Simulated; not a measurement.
# Band-structure calculation, with input and output: Ga2O3 (part 2 of 2)

Continued. System: Ga2O3 (R-3c, 10 atoms in the cell). Method: DFT PBE, spin-orbit coupling, plane waves, PAW; cutoff 420 eV, 9×9×9 k-mesh, Gaussian smearing of 0.02 eV. The structure derives from an entry of the Crystallography Open Database.

Geometry of the input (Å; fractional positions):
```
2.5287  1.4600  4.5411
-2.5287  1.4600  4.5411
0.0000  -2.9199  4.5411
Ga 0.3559  0.3559  0.3559
Ga 0.1441  0.1441  0.1441
Ga 0.6441  0.6441  0.6441
Ga 0.8559  0.8559  0.8559
O  0.5532  0.9468  0.2500
O  0.2500  0.5532  0.9468
O  0.9468  0.2500  0.5532
O  0.4468  0.0532  0.7500
O  0.7500  0.4468  0.0532
O  0.0532  0.7500  0.4468
```

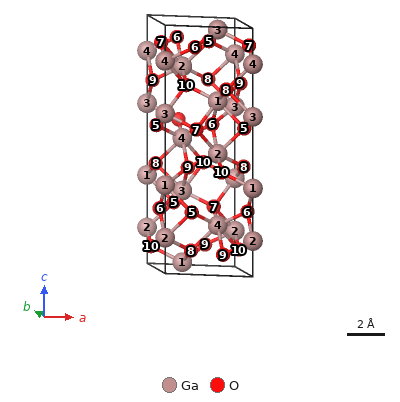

The structure (ball-and-stick view of the cell 3 times as large as that of the calculation, set on its symmetry axes, seen slightly off an axis; atoms are numbered from 1 in the order of the input).

**What the program printed, continued**
```
  k-point 1: bands = ["-10.0210", "-10.0210", "-8.2776", "-8.2776", "-8.2375", "-8.2375", "-8.2368", "-8.2368", "-8.1904", "-8.1904", "-8.1709", "-8.1709", "-4.3336", "-4.3336", "-4.2667", "-4.2667", "-4.2365", "-4.2365", "-4.2270", "-4.2270", "-4.1597", "-4.1597", "-4.0024", "-4.0024", "-3.9594", "-3.9594", "-3.9375", "-3.9375", "-3.8976", "-3.8976", "-3.8395", "-3.8395", "-3.7787", "-3.7787", "-3.7624", "-3.7624", "-3.7455", "-3.7455", "-3.7230", "-3.7230", "-3.6757", "-3.6757", "-3.6031", "-3.6031", "-3.5160", "-3.5160", "-3.4303", "-3.4303", "-3.0075", "-3.0075", "-2.9607", "-2.9607", "1.6610", "1.6610", "2.2460", "2.2460", "3.3409", "3.3409", "3.7898", "3.7898", "4.3313", "4.3313", "5.0240", "5.0240", "5.0713", "5.0713", "5.4966", "5.4966", "5.7934", "5.7934", "7.2233", "7.2233", "7.5730", "7.5730", "7.8834", "7.8834", "8.0263", "8.0263", "8.0771", "8.0771", "8.1262", "8.1262", "8.2346", "8.2346", "8.4191", "8.4191", "8.4737", "8.4737", "11.4398", "11.4398", "14.8679", "14.8679", "15.3322", "15.3322", "16.9512", "16.9512", "17.8079", "17.8079", "18.4395", "18.4395", "18.9672", "18.9672", "19.0624", "19.0624", "19.6937", "19.6937", "19.9506", "19.9506"]
  k-point 2: bands = ["-9.8676", "-9.8676", "-8.4417", "-8.4417", "-8.2560", "-8.2560", "-8.2454", "-8.2454", "-8.2016", "-8.2016", "-8.1757", "-8.1757", "-4.3167", "-4.3167", "-4.2665", "-4.2665", "-4.2390", "-4.2390", "-4.2118", "-4.2118", "-4.1530", "-4.1530", "-4.0205", "-4.0205", "-3.9612", "-3.9612", "-3.9505", "-3.9505", "-3.8762", "-3.8762", "-3.8335", "-3.8335", "-3.7832", "-3.7832", "-3.7606", "-3.7606", "-3.7376", "-3.7376", "-3.7183", "-3.7183", "-3.6774", "-3.6774", "-3.5888", "-3.5888", "-3.5168", "-3.5168", "-3.4451", "-3.4451", "-3.1124", "-3.1124", "-3.0110", "-3.0110", "1.8607", "1.8607", "2.2658", "2.2658", "2.9719", "2.9719", "4.1597", "4.1597", "4.3066", "4.3066", "5.0343", "5.0343", "5.6202", "5.6202", "6.0357", "6.0357", "6.3027", "6.3027", "6.4750", "6.4750", "7.3061", "7.3061", "7.3437", "7.3437", "7.7367", "7.7367", "7.9840", "7.9840", "8.0342", "8.0342", "8.0907", "8.0907", "8.4211", "8.4211", "8.5539", "8.5539", "12.3506", "12.3506", "14.7738", "14.7738", "15.5725", "15.5725", "16.5365", "16.5365", "17.3670", "17.3670", "18.0879", "18.0879", "19.1879", "19.1879", "19.5230", "19.5230", "20.0836", "20.0836", "20.1518", "20.1518"]
  k-point 84: bands = ["-9.2700", "-9.2700", "-9.1691", "-9.1691", "-8.2599", "-8.2599", "-8.2305", "-8.2305", "-8.2193", "-8.2193", "-8.1950", "-8.1950", "-4.2833", "-4.2833", "-4.2766", "-4.2766", "-4.2550", "-4.2550", "-4.2474", "-4.2474", "-4.0959", "-4.0959", "-4.0788", "-4.0788", "-3.9614", "-3.9614", "-3.9562", "-3.9562", "-3.8686", "-3.8686", "-3.8577", "-3.8577", "-3.7719", "-3.7719", "-3.7654", "-3.7654", "-3.7216", "-3.7216", "-3.7064", "-3.7064", "-3.6288", "-3.6288", "-3.6205", "-3.6205", "-3.4485", "-3.4485", "-3.4264", "-3.4264", "-3.1692", "-3.1692", "-3.1378", "-3.1378", "2.5825", "2.5825", "2.6350", "2.6350", "3.9989", "3.9989", "4.1887", "4.1887", "4.6411", "4.6411", "5.0212", "5.0212", "5.0593", "5.0593", "5.1935", "5.1935", "6.1971", "6.1971", "6.2800", "6.2800", "6.8550", "6.8550", "6.9851", "6.9851", "7.4240", "7.4240", "7.5712", "7.5712", "8.1434", "8.1434", "8.1516", "8.1516", "8.2707", "8.2707", "8.2855", "8.2855", "14.1285", "14.1285", "14.3247", "14.3247", "15.9911", "15.9911", "16.1755", "16.1755", "17.6429", "17.6429", "17.7920", "17.7920", "19.2274", "19.2274", "19.3359", "19.3359", "20.3275", "20.3275", "20.4290", "20.4290"]
--- Löwdin populations: 10 sites ---
  site symbol       q [e]
     0     Ga     11.9872
     1     Ga     11.9872
     2     Ga     11.9872
     3     Ga     11.9872
     4      O      6.6330
     5      O      6.6330
     6      O      6.6330
     7      O      6.6330
     8      O      6.6330
     9      O      6.6330
  spilling = 0.002880 (of n_electrons = 88.000000)
```

**File populations.tsv**
```
# site	symbol	l	j	q
# orbitals = lowdin
# n_electrons = 88.000000
# spilling = 0.002880
0	Ga	0_4S	0.5	0.741060
0	Ga	1_4P	0.5	0.423786
0	Ga	1_4P	1.5	0.830679
0	Ga	2_3D	1.5	3.996784
0	Ga	2_3D	2.5	5.994902
1	Ga	0_4S	0.5	0.741060
1	Ga	1_4P	0.5	0.423786
1	Ga	1_4P	1.5	0.830679
1	Ga	2_3D	1.5	3.996784
1	Ga	2_3D	2.5	5.994902
2	Ga	0_4S	0.5	0.741060
2	Ga	1_4P	0.5	0.423786
2	Ga	1_4P	1.5	0.830679
2	Ga	2_3D	1.5	3.996784
2	Ga	2_3D	2.5	5.994902
3	Ga	0_4S	0.5	0.741060
3	Ga	1_4P	0.5	0.423786
3	Ga	1_4P	1.5	0.830679
3	Ga	2_3D	1.5	3.996784
3	Ga	2_3D	2.5	5.994902
4	O	0_2S	0.5	1.671859
4	O	1_2P	0.5	1.656438
4	O	1_2P	1.5	3.304662
5	O	0_2S	0.5	1.671859
5	O	1_2P	0.5	1.656438
5	O	1_2P	1.5	3.304662
6	O	0_2S	0.5	1.671859
6	O	1_2P	0.5	1.656438
6	O	1_2P	1.5	3.304662
7	O	0_2S	0.5	1.671859
7	O	1_2P	0.5	1.656438
7	O	1_2P	1.5	3.304662
8	O	0_2S	0.5	1.671859
8	O	1_2P	0.5	1.656438
8	O	1_2P	1.5	3.304662
9	O	0_2S	0.5	1.671859
9	O	1_2P	0.5	1.656438
9	O	1_2P	1.5	3.304662
```

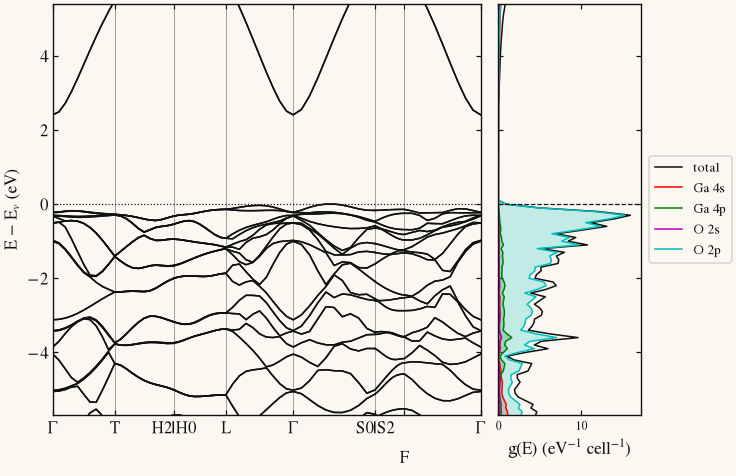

Band structure along Γ–T–H2|H0–L–Γ–S0|S2–F–Γ and density of states (projected on Löwdin-orthogonalised atomic shells), with energies from the valence-band top. There is a gap of 2.41 eV on this path, indirect, from between Γ and S0 to Γ.

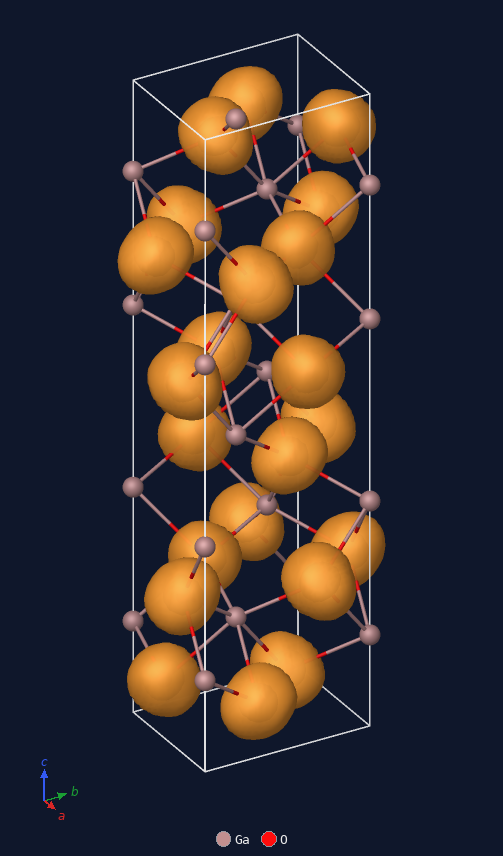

Isosurface of the electron localisation function at 0.75 (orange), seen at an oblique angle. Only the valence region is drawn (cores and ρ < 0.01 e/Å³ removed). Sticks mark near contacts. The outline is the cell set on symmetry axes. Values along some short contacts: Ga–O (1.95 Å): the ELF is about 0.35 at the midpoint. Ga–O (2.11 Å): the ELF is about 0.25 at the midpoint. The plotted fields are those of the smooth pseudo-waves, so they aren't physical inside the PAW spheres.

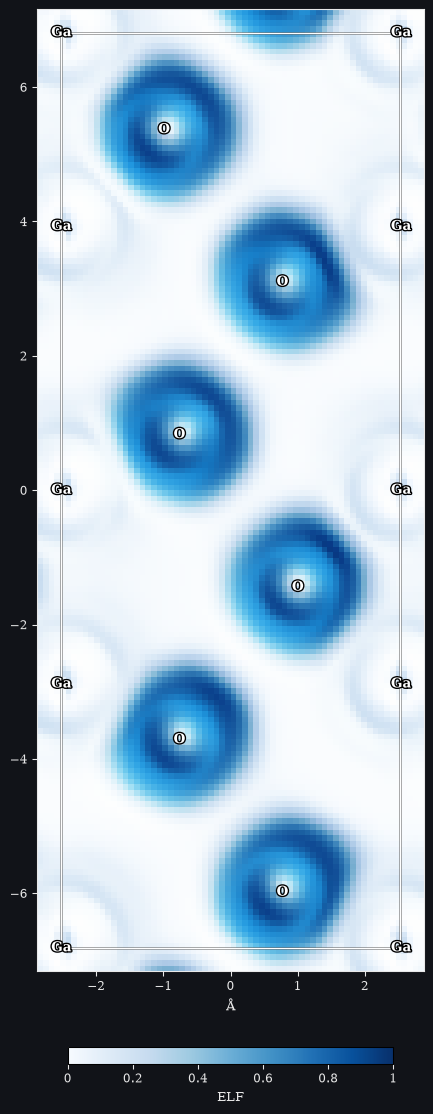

ELF on the (010) plane of the conventional cell. The section cuts through Ga and O sites. Ga–O (1.95 Å): the ELF is about 0.35 at the midpoint. Ga–O (2.11 Å): the ELF is about 0.25 at the midpoint.

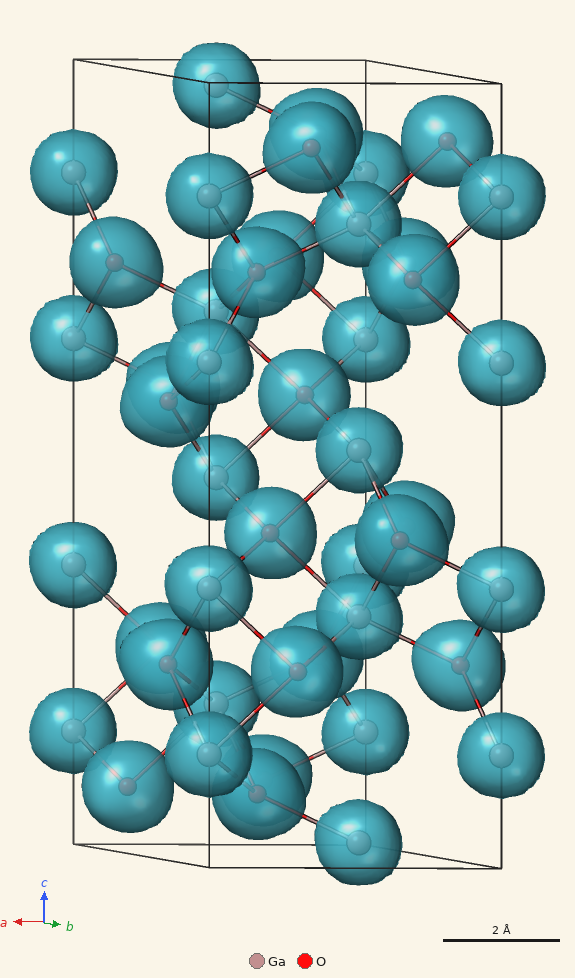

Isosurface of the valence pseudo-density at 0.8 e/Å³ (cyan), seen at an oblique angle. Sticks mark near contacts. The outline is the cell set on symmetry axes. At this value the density breaks into separate islands; it holds about 75 % of the electrons treated as valence (semicore included). It is pinched off along the Ga–O (1.95 Å) and Ga–O (2.11 Å) contacts. On the grid the lowest density along these lines, outside the cores, is 0.64 e/Å³ (Ga–O, 1.95 Å) and 0.46 e/Å³ (Ga–O, 2.11 Å).

**Results in brief**

| quantity | value |
| --- | --- |
| outcome | converged |
| space group (tolerance 0.01 Å) | R-3c (167) |
| electrons treated | 88 |
| free energy | −18540.1383 eV |
| Fermi energy | 9.791 eV |
| gap on the k-point mesh | 2.42 eV |
| gap on the band path | 2.41 eV |
| net moment of the cell | 0.00 μB |
| integrated absolute moment | 0.00 μB |
| pressure | 0.02 GPa |
| largest force (length of the vector) | 0.004 eV/Å |
| wall time | 2.7 min (CPU time 11 min) |
| peak memory | 1.9 GiB |
